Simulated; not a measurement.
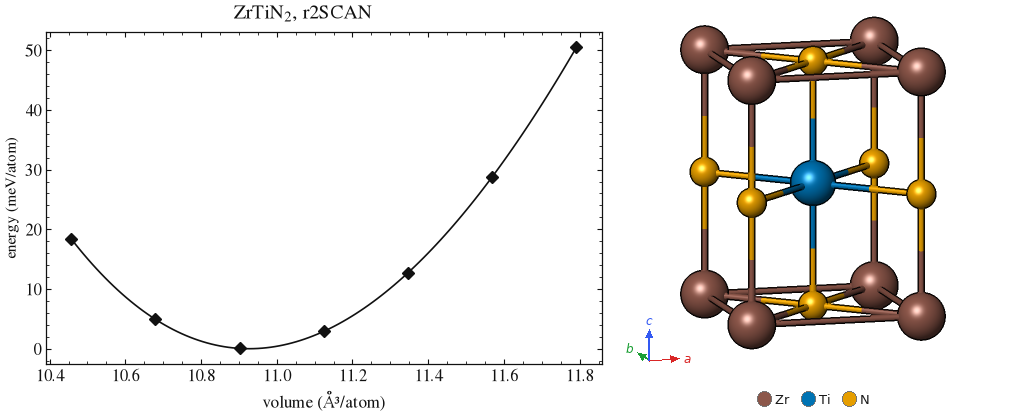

The figure shows the energy against volume for ZrTiN₂, space group P4/mmm (No. 123). The conventional cell is drawn beside the plot.

The given structure:
```yaml
crystal:
  lattice:
    - [3.15874, 0.00000, 0.00000]
    - [0.00000, 3.15874, 0.00000]
    - [0.00000, 0.00000, 4.45966]
  atoms:
    - { symbol: Zr, position: [0.00000, 0.00000, 0.00000] }
    - { symbol: Ti, position: [0.50000, 0.50000, 0.50000] }
    - { symbol: N, position: [0.50000, 0.50000, 0.00000] }
    - { symbol: N, position: [0.00000, 0.00000, 0.50000] }
```

How it was computed, with an electronic-structure code: plane-wave DFT, no spin polarisation; energies at scaled volumes of the given cell, shape and fractions fixed, counted from the fit's minimum, third-order Birch-Murnaghan fit. Level: r2SCAN.

| setting | value |
| --- | --- |
| k mesh | 8×8×6 |
| occupations | Fermi–Dirac |
| smearing width | 0.05 eV |
| potentials | built-in PAW |
| wave cutoff | 500 eV |
| density cutoff | 2000 eV |

This calculation gives: equilibrium volume 10.93 Å³/atom and bulk modulus 270 GPa.

Now the level changes from r2SCAN to LDA. The second calculation uses wave cutoff 420.0 eV. How do these quantities change?

The equilibrium volume falls from 10.93 to 10.48 Å³/atom (−4.1 %) and the bulk modulus rises from 270 to 292 GPa (+8.1 %).

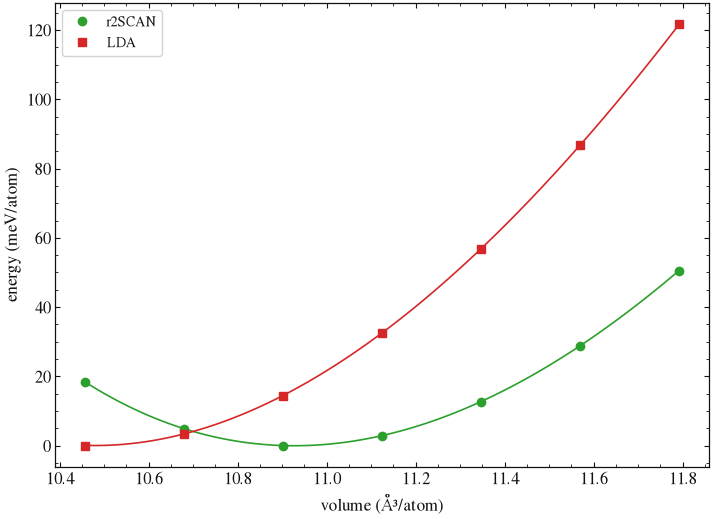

The two results together.

For r2SCAN, limits of the calculation: shape and atomic fractions are frozen while scaling, which makes layered, chain and framework solids too stiff.

For LDA, limits of the calculation: the fit and the printed pressures don't fully agree, or the minimum lies near the end of the range; shape and atomic fractions are frozen while scaling, which makes layered, chain and framework solids too stiff.

V0 and the bulk modulus come from third-order Birch–Murnaghan fits.

Wall-clock times with 4 atoms in the input: LDA single point (7 runs), 1.8 to 2.7 s each; r2SCAN single point (7 runs), 4.9 to 6.2 s each; LDA equation of state, 15 s; r2SCAN equation of state, 38 s. They ran on 2 threads of Arm Neoverse V1. The times give a sense of scale, and aren't a controlled comparison. The hosts were shared with other jobs. The program was a development build.
